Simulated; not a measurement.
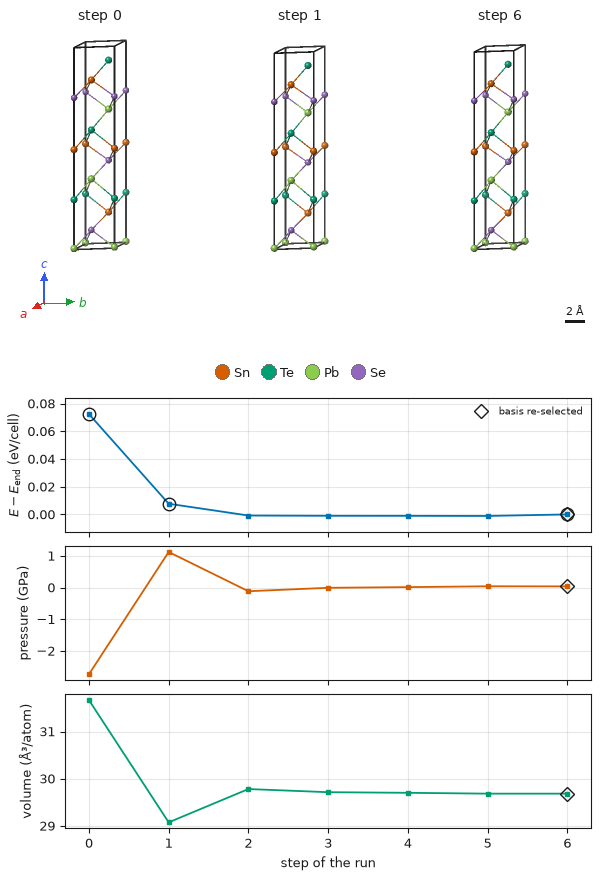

Frames of a relaxation of solid SnTePbSe (set up in R3m), marked on the history of the run. Style: ball-and-stick. Shown: the conventional cell (3 times the calculation's cell), slightly off an axis. Lengths and directions refer to the drawn axes.

Method: DFT PBEsol, scalar-relativistic, plane waves, PAW.

The input:
```yaml
crystal:
  lattice:
    - [2.2369309179, 1.2914926676, 7.3073083977]
    - [-2.2369309179, 1.2914926676, 7.3073083977]
    - [0.0, -2.5829853352, 7.3073083977]
  atoms:
    - { symbol: Sn, position: [0.495274, 0.495274, 0.495274] }
    - { symbol: Te, position: [0.247494, 0.247494, 0.247494] }
    - { symbol: Pb, position: [0.005256, 0.005256, 0.005256] }
    - { symbol: Se, position: [0.751976, 0.751976, 0.751976] }
basis:
  ecutwfc: 420
kpoints:
  mp_grid: { grid: [12, 12, 12] }
hamiltonian:
  xc: pbesol
scf:
  occupations: { method: gaussian, width: 0.01 }
output:
  forces: true
  stress: true
  eigenvalues: true
  write_density: true
  write_potential: true
  elf: true
  volumetric_format: npy
relax:
  adjacent_minimum: "off"
  f_tol: 0.005
  max_steps: 80
  cell: { stress_tol: 0.05 }
```

Command:
```bash
dft run input.yaml --threads 2 --pin off --max-ram 6144MiB --backend cpu --events-out ev --progress --plain --runs-dir out
```

Q: Describe the path.

A: The largest move relative to the cell is that of Sn1, 0.022 Å along −c. By element the largest moves are Sn 0.022 Å, Se 0.020 Å, Pb 0.008 Å, Te 0.006 Å. The drawn cell changes as follows: a = b 4.474 → 4.380 Å (−2.1 %), c 21.922 → 21.437 Å (−2.2 %); the volume changes by −6.3 %. Among the contacts that change: Sn1–Se4 3.081 → 2.993 Å, Te2–Pb3 3.265 → 3.204 Å, Pb3–Se4 3.123 → 3.063 Å, Sn1–Te2 3.192 → 3.133 Å. The space group stays R3m (No. 160). The energy falls by 72.4 meV per cell of the calculation in 5 accepted moves (6 points after the start). Largest force component: 0.076 eV/Å at the start, 0.0041 eV/Å at the end. Pressure: −2.74 GPa at the start and 0.04 GPa at the end. At 1 point the geometry stayed and the basis and grid were re-selected for the new cell (energy shift of 1.1 meV per cell of the calculation at most each time). Cost: 3.1 min on 2 threads of Intel(R) Xeon(R) 6975P-C (Granite Rapids), on a shared host, peak memory 0.94 GiB. From step 0 to 1: Sn1 moves most (0.02 Å), volume −8.2 %, energy −64.7 meV per cell of the calculation. From step 1 to 6: volume +2.1 %, energy −7.7 meV per cell of the calculation.

```json
{"step": "0", "E − E(0), meV/atom": "0.00", "largest force component, eV/Å": "0.0756", "pressure, GPa": "-2.74", "volume, Å³/atom": "31.666", "note": ""}
{"step": "1", "E − E(0), meV/atom": "-16.18", "largest force component, eV/Å": "0.0567", "pressure, GPa": "1.12", "volume, Å³/atom": "29.074", "note": ""}
{"step": "2", "E − E(0), meV/atom": "-18.31", "largest force component, eV/Å": "0.0184", "pressure, GPa": "-0.12", "volume, Å³/atom": "29.780", "note": ""}
{"step": "3", "E − E(0), meV/atom": "-18.35", "largest force component, eV/Å": "0.0100", "pressure, GPa": "-0.01", "volume, Å³/atom": "29.714", "note": ""}
{"step": "4", "E − E(0), meV/atom": "-18.36", "largest force component, eV/Å": "0.0084", "pressure, GPa": "0.01", "volume, Å³/atom": "29.701", "note": ""}
{"step": "5", "E − E(0), meV/atom": "-18.38", "largest force component, eV/Å": "0.0041", "pressure, GPa": "0.04", "volume, Å³/atom": "29.683", "note": ""}
{"step": "6", "E − E(0), meV/atom": "-18.11", "largest force component, eV/Å": "0.0041", "pressure, GPa": "0.04", "volume, Å³/atom": "29.683", "note": "same geometry, new basis"}
```
